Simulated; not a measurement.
# TaN: single-point calculation (part 1 of 3)

System: TaN (6 atoms in the cell).
Method: DFT LDA+U, scalar-relativistic, plane waves, PAW, Ueff = 3 eV on Ta atom 1 d; Ueff = 3 eV on Ta atom 2 d; Ueff = 3 eV on Ta atom 3 d, spin-polarised.

The structure derives from an entry of the Crystallography Open Database. It belongs to a series of runs on one base structure; here: natural orbitals of the symmetric run, filled by rank. Figures and captions count atoms from 1; the log counts them from 0 in places.

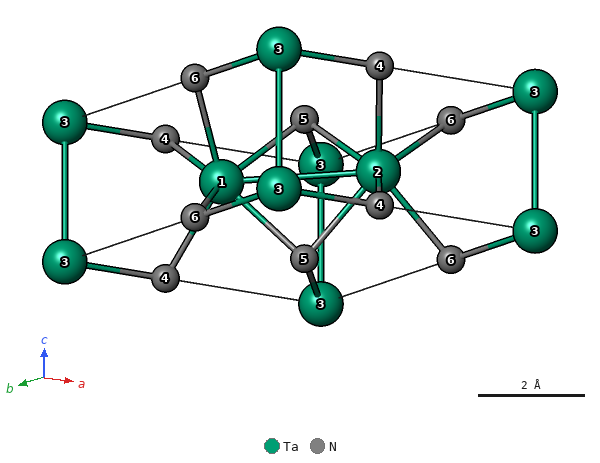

*The input geometry (ball-and-stick view of the cell of the calculation, seen at an oblique angle; atoms are numbered from 1 in the order of the input).*

### Key numbers

| quantity | value |
| --- | --- |
| outcome | converged |
| space group (tolerance 0.01 Å) | P-62m (189) |
| electrons treated | 54 |
| free energy | −30167.3273 eV |
| Fermi energy | 19.636 eV |
| gap on the k-point mesh | none (metallic) |
| net moment of the cell | 0.00 μB |
| integrated absolute moment | 0.00 μB |
| pressure | −7.34 GPa |
| largest force (length of the vector) | 0.052 eV/Å |
| hardware | 4 threads of Arm Neoverse V1, 24 GiB of memory available, shared host |
| wall time | 14 s (CPU time 52 s) |
| peak memory | 0.43 GiB |

### Remarks

The program warns: starting moments were lost or changed; the typed occupations were not kept; the occupation matrices lower the symmetry. Spin–orbit coupling is left out, which matters for Ta. The cell is under a tension of 7.3 GPa at this level, so it is not at its volume of zero pressure.

### Input file
```yaml
crystal:
  lattice:
    - [5.19600015, 0.0, 0.0]
    - [-2.59800008, 4.49986813, 0.0]
    - [0.0, 0.0, 2.9109996]
  atoms:
    - { symbol: Ta, position: [0.3333333333, 0.6666666667, 0.5], spin: 2.0 }
    - { symbol: Ta, position: [0.6666666667, 0.3333333333, 0.5], spin: 2.0 }
    - { symbol: Ta, position: [0.0, 0.0, 0.0], spin: 2.0 }
    - { symbol: "N", position: [0.39285, 0.0, 0.0] }
    - { symbol: "N", position: [0.60715, 0.60715, 0.0] }
    - { symbol: "N", position: [0.0, 0.39285, 0.0] }
basis:
  ecutwfc: 420
  ecutrho_ratio: 4
kpoints:
  mp_grid: { grid: [4, 4, 6] }
hamiltonian:
  xc: lda
  hubbard:
    sites:
      - { site: 0, l: d, u_eff: 3.0, starting_ns: [{ spin: up, occupation_matrix: s0up }, { spin: down, occupation_matrix: s0down }] }
      - { site: 1, l: d, u_eff: 3.0, starting_ns: [{ spin: up, occupation_matrix: s1up }, { spin: down, occupation_matrix: s1down }] }
      - { site: 2, l: d, u_eff: 3.0, starting_ns: [{ spin: up, occupation_matrix: s2up }, { spin: down, occupation_matrix: s2down }] }
    occupation_matrices:
      s0up:
        matrix:
          - [0.97, 0.0, 0.0, 0.0, 0.0]
          - [0.0, 0.02, 0.0, 0.0, 0.0]
          - [0.0, 0.0, 0.02, 0.0, 0.0]
          - [0.0, 0.0, 0.0, 0.02, 0.0]
          - [0.0, 0.0, 0.0, 0.0, 0.97]
      s0down:
        matrix:
          - [0.02, 0.0, 0.0, 0.0, 0.0]
          - [0.0, 0.02, 0.0, 0.0, 0.0]
          - [0.0, 0.0, 0.02, 0.0, 0.0]
          - [0.0, 0.0, 0.0, 0.02, 0.0]
          - [0.0, 0.0, 0.0, 0.0, 0.02]
      s1up:
        matrix:
          - [0.97, 0.0, 0.0, 0.0, 0.0]
          - [0.0, 0.02, 0.0, 0.0, 0.0]
          - [0.0, 0.0, 0.02, 0.0, 0.0]
          - [0.0, 0.0, 0.0, 0.02, 0.0]
          - [0.0, 0.0, 0.0, 0.0, 0.97]
      s1down:
        matrix:
          - [0.02, 0.0, 0.0, 0.0, 0.0]
          - [0.0, 0.02, 0.0, 0.0, 0.0]
          - [0.0, 0.0, 0.02, 0.0, 0.0]
          - [0.0, 0.0, 0.0, 0.02, 0.0]
          - [0.0, 0.0, 0.0, 0.0, 0.02]
      s2up:
        matrix:
          - [0.97, 0.0, 0.0, 0.0, 0.0]
          - [0.0, 0.02, 0.0, 0.0, 0.0]
          - [0.0, 0.0, 0.97, 0.0, 0.0]
          - [0.0, 0.0, 0.0, 0.02, 0.0]
          - [0.0, 0.0, 0.0, 0.0, 0.02]
      s2down:
        matrix:
          - [0.02, 0.0, 0.0, 0.0, 0.0]
          - [0.0, 0.02, 0.0, 0.0, 0.0]
          - [0.0, 0.0, 0.02, 0.0, 0.0]
          - [0.0, 0.0, 0.0, 0.02, 0.0]
          - [0.0, 0.0, 0.0, 0.0, 0.02]
    ns_hold: { iters: 10 }
scf:
  occupations: { method: gaussian, width: 0.05 }
  lower_state_search: "off"
  max_iter: 150
output:
  forces: true
  stress: true
  eigenvalues: true
  populations: true
  hubbard: { sites: [{ site: 0, l: d }, { site: 1, l: d }, { site: 2, l: d }] }
  write_density: true
  write_potential: true
  elf: true
  volumetric_format: npy
magnetization:
  spin_polarized: true
```

Launch command:
```bash
dft run input.yaml --threads 4 --pin off --max-ram 6144MiB --backend cpu --events-out ev --progress --plain --runs-dir out
```

### Output
```
Warning: crystal.symmetry: narrowed to the stabiliser of the occupation matrices — unitary ops 12 → 4; lowered by the specified shells (site 0, l: d), (site 1, l: d), (site 2, l: d); largest admitted image defect 2.1e-9, smallest excluded 7.1e-1 — at a splitting's scale: the group the occupation matrices' own texture admits
Ta: projections on atomic orbitals take those of the free atom [Kr 4d10 4f14] 5s2 5p6 5d3 6s2, of charge +0.00 (hamiltonian.pseudopotentials.projection_atoms); the dataset's partial waves leave at most 6.0e-5 of an orbital's norm unspanned inside its sphere
N: projections on atomic orbitals take those of the free atom [He] 2s2 2p3, of charge +0.00 (hamiltonian.pseudopotentials.projection_atoms); the dataset's partial waves leave at most 9.3e-9 of an orbital's norm unspanned inside its sphere
Engine: dft, aarch64-unknown-linux-gnu
Pseudopotentials: kind: paw
Pseudopotential: Ta, paw, valence charge 13, recommended cutoff 420 eV (normal), Ta.paw
Pseudopotential: N, paw, valence charge 5, recommended cutoff 420 eV (normal), N.paw
Functional definition: SPW92
  exchange = slater_x
  correlation = pw_c
Crystal: 6 atoms, lattice volume = 68.063 Å³
Basis set: ecut = 420 eV, 1287 PW (Γ)
Bands: 36, of which v1, the nominal top of the filled ones, is band 27 counted from 1 (26 counted from 0)
Symmetry: 4 space group operations
k-points: 28 of 96 (time reversal used)
Non-local potential: Ta, projectors of the file, l = 0: 3, l = 1: 2, l = 2: 2, l = 3: 1
Non-local potential: N, projectors of the file, l = 0: 2, l = 1: 2, l = 2: 1
PAW form: soft (Blöchl's): semilocal exchange-correlation on the pseudo side does not see the compensation charge
PAW frozen core: Ta, regenerated for the run's functional, and the local potential with it (the file was generated under x = pbe(κ = 0.804, μ = 0.2195149727645171), c = pbe(β = 0.06672455060314922))
PAW frozen core: N, regenerated for the run's functional, and the local potential with it (the file was generated under x = pbe(κ = 0.804, μ = 0.2195149727645171), c = pbe(β = 0.06672455060314922))
PAW one-centre angular grid: Ta, 590 points (default); XC on 64 Gauss nodes
PAW one-centre angular grid: N, 110 points (default); XC on 64 Gauss nodes
Initial density: superposition of atomic densities (chi_scale 0.1, normalization cell, long waves kept (reshape's long-wave potential 0.01 eV rms))
Starting moments: Σ|m| = 6 μB on 3 of 6 sites
Initial wavefunctions: pseudopotential atomic-orbital guess
Functional: x = slater, c = lda
```
